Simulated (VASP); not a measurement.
BN: band-structure run (part 1 of 2)

- system: BN (slab, 2 atoms in the cell)
- method: Kohn-Sham DFT of a periodic cell, LDA, VASP PAW LDA potentials, recommended, no spin polarisation (VASP 6.6.1)

The structure derives from an entry of the Crystallography Open Database.

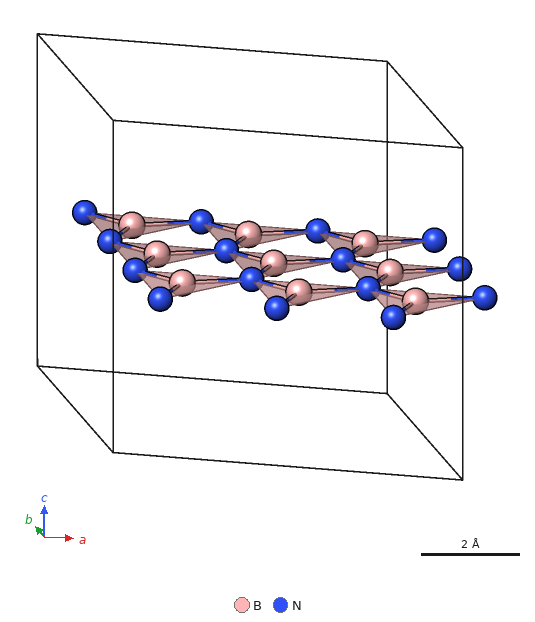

*The structure as given in the input (polyhedral view of the 3 × 3 repeat of the cell, with the vacuum cut short, seen slightly off an axis; polyhedra are completed across the faces of the cell).*

**Summary**

```csv
quantity,value
outcome,converged
electrons treated,8
free energy,−19.2291 eV
Fermi energy of the self-consistent step,−4.398 eV
gap on the k-point mesh,4.54 eV
gap on the band path,4.54 eV
largest force (length of the vector),under 0.001 eV/Å
hardware,"1 thread of Intel Xeon (Granite Rapids), 64 GiB of memory available, shared host"
wall time,35 s
peak memory,0.21 GiB
```

**INCAR**
```
PREC = Accurate
ENCUT = 520
EDIFF = 1E-6
ISMEAR = 0
SIGMA = 0.03
LREAL = F
LASPH = T
NELM = 80
ALGO = Fast
ISIF = 2
LWAVE = F
LCHARG = F
LDIPOL = T
IDIPOL = 3
DIPOL = 0.5 0.5 0.500
GGA = CA
NBANDS = 11
LVHAR = T
LVACPOTAV = T
```

**KPOINTS**
```
Automatic mesh
0
Gamma
  15 15 1
```

**KPOINTS_OPT**
```
explicit points
67
Reciprocal
 0.0000000000  0.0000000000  0.0000000000 1
 0.0357142900  0.0000000000  0.0000000000 1
 0.0714285700  0.0000000000  0.0000000000 1
 0.1071428600  0.0000000000  0.0000000000 1
 0.1428571400  0.0000000000  0.0000000000 1
 0.1785714300  0.0000000000  0.0000000000 1
 0.2142857100  0.0000000000  0.0000000000 1
 0.2500000000  0.0000000000  0.0000000000 1
 0.2857142900  0.0000000000  0.0000000000 1
 0.3214285700  0.0000000000  0.0000000000 1
 0.3571428600  0.0000000000  0.0000000000 1
 0.3928571400  0.0000000000  0.0000000000 1
 0.4285714300  0.0000000000  0.0000000000 1
 0.4642857100  0.0000000000  0.0000000000 1
 0.5000000000  0.0000000000  0.0000000000 1
 0.4791666700  0.0416666700  0.0000000000 1
 0.4583333300  0.0833333300  0.0000000000 1
 0.4375000000  0.1250000000  0.0000000000 1
 0.4166666700  0.1666666700  0.0000000000 1
 0.3958333300  0.2083333300  0.0000000000 1
 0.3750000000  0.2500000000  0.0000000000 1
 0.3541666700  0.2916666700  0.0000000000 1
 0.3333333300  0.3333333300  0.0000000000 1
 0.3137254900  0.3137254900  0.0000000000 1
 0.2941176500  0.2941176500  0.0000000000 1
 0.2745098000  0.2745098000  0.0000000000 1
 0.2549019600  0.2549019600  0.0000000000 1
 0.2352941200  0.2352941200  0.0000000000 1
 0.2156862700  0.2156862700  0.0000000000 1
 0.1960784300  0.1960784300  0.0000000000 1
 0.1764705900  0.1764705900  0.0000000000 1
 0.1568627500  0.1568627500  0.0000000000 1
 0.1372549000  0.1372549000  0.0000000000 1
 0.1176470600  0.1176470600  0.0000000000 1
 0.0980392200  0.0980392200  0.0000000000 1
 0.0784313700  0.0784313700  0.0000000000 1
 0.0588235300  0.0588235300  0.0000000000 1
 0.0392156900  0.0392156900  0.0000000000 1
 0.0196078400  0.0196078400  0.0000000000 1
 0.0000000000  0.0000000000  0.0000000000 1
 0.0000000000  0.0000000000  0.0000000000 1
 0.0047712900 -0.0023856400  0.0000000000 1
-0.0047712900  0.0023856400  0.0000000000 1
 0.0139162500 -0.0069581300  0.0000000000 1
-0.0139162500  0.0069581300  0.0000000000 1
 0.0000000000  0.0041320600  0.0000000000 1
-0.0000000000 -0.0041320600  0.0000000000 1
 0.0000000000  0.0120518300  0.0000000000 1
-0.0000000000 -0.0120518300  0.0000000000 1
 0.5000000000  0.0000000000  0.0000000000 1
 0.5047712900 -0.0023856400  0.0000000000 1
 0.4952287100  0.0023856400  0.0000000000 1
 0.5139162500 -0.0069581300  0.0000000000 1
 0.4860837500  0.0069581300  0.0000000000 1
 0.5000000000  0.0041320600  0.0000000000 1
 0.5000000000 -0.0041320600  0.0000000000 1
 0.5000000000  0.0120518300  0.0000000000 1
 0.5000000000 -0.0120518300  0.0000000000 1
 0.3333333300  0.3333333300  0.0000000000 1
 0.3381046200  0.3309476900  0.0000000000 1
 0.3285620400  0.3357189700  0.0000000000 1
 0.3472495800  0.3263752000  0.0000000000 1
 0.3194170800  0.3402914600  0.0000000000 1
 0.3333333300  0.3374653900  0.0000000000 1
 0.3333333300  0.3292012700  0.0000000000 1
 0.3333333300  0.3453851600  0.0000000000 1
 0.3333333300  0.3212815000  0.0000000000 1
```

**POSCAR**
```
BN                                      
1.0
    2.5087934974      0.0000000000      0.0000000000
   -1.2543967487      2.1726788968      0.0000000000
    0.0000000000      0.0000000000     18.0000000000
  B               N             
     1     1
Direct
     0.6666666699999979    0.3333333300000021    0.5000000000000000
     0.3333333300000021    0.6666666699999979    0.5000000000000000
```

Launch command:
```bash
cat potpaw_LDA.64/B/POTCAR potpaw_LDA.64/N/POTCAR > POTCAR
mpirun -np 1 vasp_std > vasp.out
```

**OSZICAR**
```
N       E                     dE             d eps       ncg     rms          rms(c)
DAV:   1     0.512756069445E+02    0.51276E+02   -0.33234E+03   602   0.528E+02
DAV:   2    -0.161684462644E+02   -0.67444E+02   -0.57403E+02   829   0.128E+02
DAV:   3    -0.213016784403E+02   -0.51332E+01   -0.51221E+01   880   0.438E+01
DAV:   4    -0.213470077756E+02   -0.45329E-01   -0.45321E-01   830   0.408E+00
DAV:   5    -0.213471762052E+02   -0.16843E-03   -0.16843E-03   847   0.232E-01    0.783E+00
RMM:   6    -0.195440557823E+02    0.18031E+01   -0.27450E+00   802   0.100E+01    0.337E+00
RMM:   7    -0.193323200811E+02    0.21174E+00   -0.36476E-01   854   0.375E+00    0.208E+00
RMM:   8    -0.192380894426E+02    0.94231E-01   -0.18530E-01   865   0.271E+00    0.453E-01
RMM:   9    -0.192307390658E+02    0.73504E-02   -0.14086E-02   887   0.889E-01    0.160E-01
RMM:  10    -0.192284848016E+02    0.22543E-02   -0.70850E-03   810   0.517E-01    0.168E-01
RMM:  11    -0.192275298069E+02    0.95499E-03   -0.22508E-03   841   0.325E-01    0.480E-02
RMM:  12    -0.192274038807E+02    0.12593E-03   -0.17554E-03   915   0.230E-01    0.666E-02
RMM:  13    -0.192278269791E+02   -0.42310E-03   -0.50504E-04   906   0.116E-01    0.221E-02
RMM:  14    -0.192287576091E+02   -0.93063E-03   -0.20361E-04   932   0.842E-02    0.148E-02
RMM:  15    -0.192288992382E+02   -0.14163E-03   -0.29281E-05   926   0.313E-02    0.184E-02
RMM:  16    -0.192289921599E+02   -0.92922E-04   -0.27949E-05   920   0.316E-02    0.224E-03
RMM:  17    -0.192290349864E+02   -0.42827E-04   -0.32322E-05   924   0.338E-02    0.148E-02
RMM:  18    -0.192290613118E+02   -0.26325E-04   -0.39397E-05   931   0.389E-02    0.897E-03
RMM:  19    -0.192290615344E+02   -0.22259E-06   -0.17829E-06   825   0.947E-03
   1 F= -.19229062E+02 E0= -.19229062E+02  d E =-.296978E-20
       N       E                     dE             ncg
DAV:   1    -0.724000346602E+03   -0.82049E+04      602
DAV:   2    -0.236575890249E+04   -0.16418E+04      809
DAV:   3    -0.250065273472E+04   -0.13489E+03      834
DAV:   4    -0.250235307521E+04   -0.17003E+01      831
DAV:   5    -0.250237395565E+04   -0.20880E-01      847
DAV:   6    -0.250237409886E+04   -0.14321E-03      890
DAV:   7    -0.250237409979E+04   -0.93082E-06      827
       N       E                     dE             ncg
DAV:   1    -0.982053417617E+03   -0.45703E+04      594
DAV:   2    -0.233009015478E+04   -0.13480E+04      915
DAV:   3    -0.244247778138E+04   -0.11239E+03      721
DAV:   4    -0.244372639984E+04   -0.12486E+01      848
DAV:   5    -0.244373626870E+04   -0.98689E-02      761
DAV:   6    -0.244373645954E+04   -0.19084E-03      956
DAV:   7    -0.244373645992E+04   -0.38359E-06      725
       N       E                     dE             ncg
DAV:   1     0.176314338918E+04   -0.56374E+04      286
DAV:   2     0.780744449156E+03   -0.98240E+03      354
DAV:   3     0.715103176297E+03   -0.65641E+02      486
DAV:   4     0.714944229142E+03   -0.15895E+00      454
DAV:   5     0.714944126910E+03   -0.10223E-03      439
DAV:   6     0.714944126613E+03   -0.29743E-06      468
```

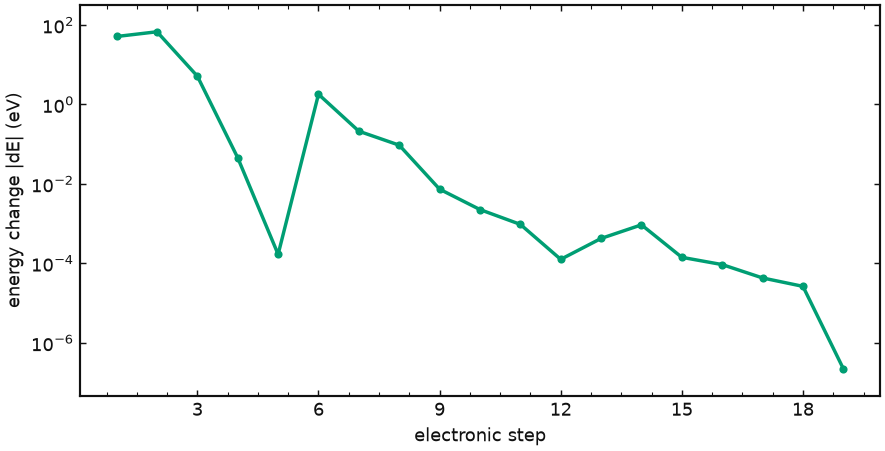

*Convergence of the self-consistent field: energy change |dE| against the electronic step.*

It takes 19 electronic steps. The density is held fixed in the first few steps, and dE rises again when its update begins.

**Parts of OUTCAR**
```
PREC = Accurate
   ENCUT = 520
   EDIFF = 1E-6
   ISMEAR = 0
   LREAL = F
   LASPH = T
   NELM = 80
   ISIF = 2
   GGA = CA

 ion  position               nearest neighbor table
   1  0.667  0.333  0.500-   2 1.45   2 1.45   2 1.45
   2  0.333  0.667  0.500-   1 1.45   1 1.45   1 1.45

  LATTYP: Found a hexagonal cell.
 ALAT       =     2.5087934974
 C/A-ratio  =     7.1747634943

  Lattice vectors:

 A1 = (   2.5087934974,   0.0000000000,   0.0000000000)
 A2 = (  -1.2543967487,   2.1726788968,   0.0000000000)
 A3 = (   0.0000000000,   0.0000000000,  18.0000000000)

Analysis of symmetry for initial positions (statically):
=====================================================================
 Subroutine PRICEL returns:
 Original cell was already a primitive cell.

 Routine SETGRP: Setting up the symmetry group for a
 hexagonal supercell.

 Subroutine GETGRP returns: Found 12 space group operations
 (whereof 12 operations were pure point group operations)
 out of a pool of 24 trial point group operations.

The static configuration has the point symmetry D_3h.

Analysis of symmetry for dynamics (positions and initial velocities):
=====================================================================
 Subroutine PRICEL returns:
 Original cell was already a primitive cell.

 Routine SETGRP: Setting up the symmetry group for a
 hexagonal supercell.

 Subroutine GETGRP returns: Found 12 space group operations
 (whereof 12 operations were pure point group operations)
 out of a pool of 24 trial point group operations.

The dynamic configuration has the point symmetry D_3h.

 Subroutine INISYM returns: Found 12 space group operations
 (whereof 12 operations are pure point group operations),
 and found     1 'primitive' translations

----------------------------------------------------------------------------------------

                                     Primitive cell

  volume of cell :      98.1144

  direct lattice vectors                    reciprocal lattice vectors
     2.508793497  0.000000000  0.000000000     0.398597972  0.230130647  0.000000000
    -1.254396749  2.172678897  0.000000000     0.000000000  0.460261294  0.000000000
     0.000000000  0.000000000 18.000000000     0.000000000  0.000000000  0.055555556

  length of vectors
     2.508793497  2.508793493 18.000000000     0.460261293  0.460261294  0.055555556

  position of ions in fractional coordinates (direct lattice)
     0.666666670  0.333333330  0.500000000
     0.333333330  0.666666670  0.500000000

  ion indices of the primitive-cell ions
   primitive index   ion index
                 1           1
                 2           2

----------------------------------------------------------------------------------------

 KPOINTS: Automatic mesh

Automatic generation of k-mesh.
 Grid dimensions read from file:
 generate k-points for:   15   15    1

 Generating k-lattice:

  Cartesian coordinates                     Fractional coordinates (reciprocal lattice)
     0.026573198  0.015342043  0.000000000     0.066666667  0.000000000  0.000000000
     0.000000000  0.030684086  0.000000000     0.000000000  0.066666667  0.000000000
     0.000000000  0.000000000  0.055555556     0.000000000  0.000000000  1.000000000

  Length of vectors
     0.030684086  0.030684086  0.055555556

  Shift w.r.t. Gamma in fractional coordinates (k-lattice)
     0.000000000  0.000000000  0.000000000

 Subroutine IBZKPT returns following result:
 ===========================================

 Found     27 irreducible k-points:
```
